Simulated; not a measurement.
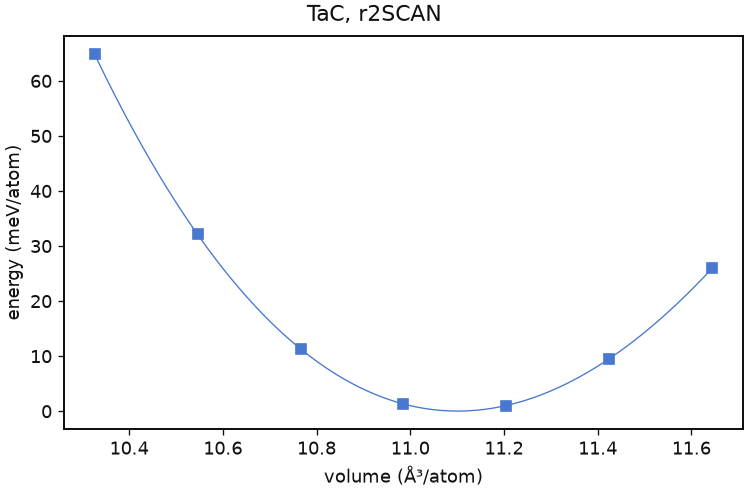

The plot gives the computed energy against volume for TaC, space group Fm-3m (No. 225).

The given structure:
```cif
data_structure
_symmetry_space_group_name_H-M 'P 1'
_symmetry_Int_Tables_number 1
_cell_length_a 3.1438
_cell_length_b 3.1438
_cell_length_c 3.1438
_cell_angle_alpha 60.000
_cell_angle_beta 60.000
_cell_angle_gamma 60.000
_cell_volume 21.97
loop_
_atom_site_label
_atom_site_type_symbol
_atom_site_fract_x
_atom_site_fract_y
_atom_site_fract_z
_atom_site_occupancy
Ta1 Ta 0.00000 0.00000 0.00000 1
C1 C 0.50000 0.50000 0.50000 1
```

Calculation: plane-wave DFT, no spin polarisation; energies at scaled volumes of the given cell, shape and fractions fixed, counted from the fit's minimum, third-order Birch-Murnaghan fit. Level: r2SCAN.

- k mesh: 10×10×10
- occupations: Fermi–Dirac
- smearing width: 0.05 eV
- potentials: built-in PAW
- wave cutoff: 500 eV
- density cutoff: 2000 eV

This calculation gives: equilibrium volume 11.10 Å³/atom and bulk modulus 339 GPa.

Now Ta is replaced by W on all its sites, which gives WC in the same structure. Predict the effect.

The equilibrium volume falls from 11.10 to 10.39 Å³/atom (−6.4 %) and the bulk modulus rises from 339 to 382 GPa (+13 %).

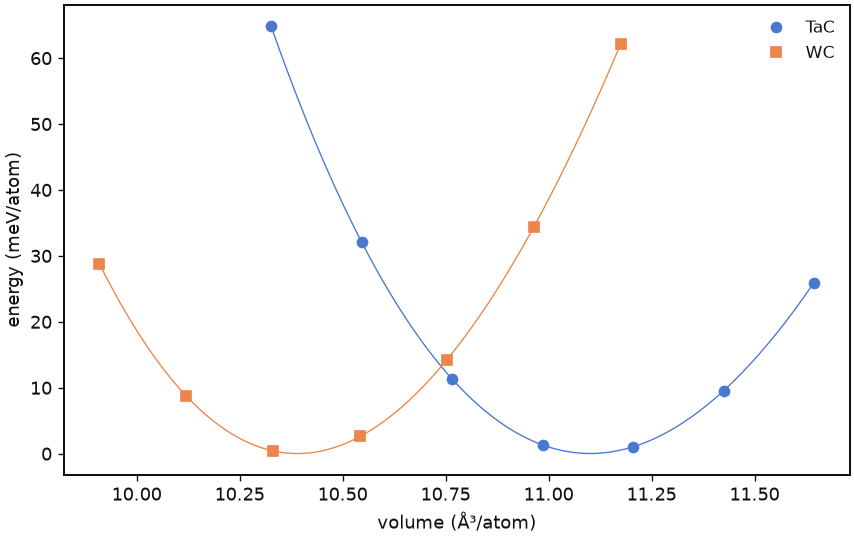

The two results together.

V0 and the bulk modulus come from third-order Birch–Murnaghan fits.

Timing: of two timed runs behind this (r2SCAN equation of state; inputs of 2 atoms), the shorter took 11 s of wall time and the longer 21 s, on 2 threads of AMD EPYC 7R43 (Zen 3) or Arm Neoverse N1. The hosts were shared with other jobs. The program was a development build.
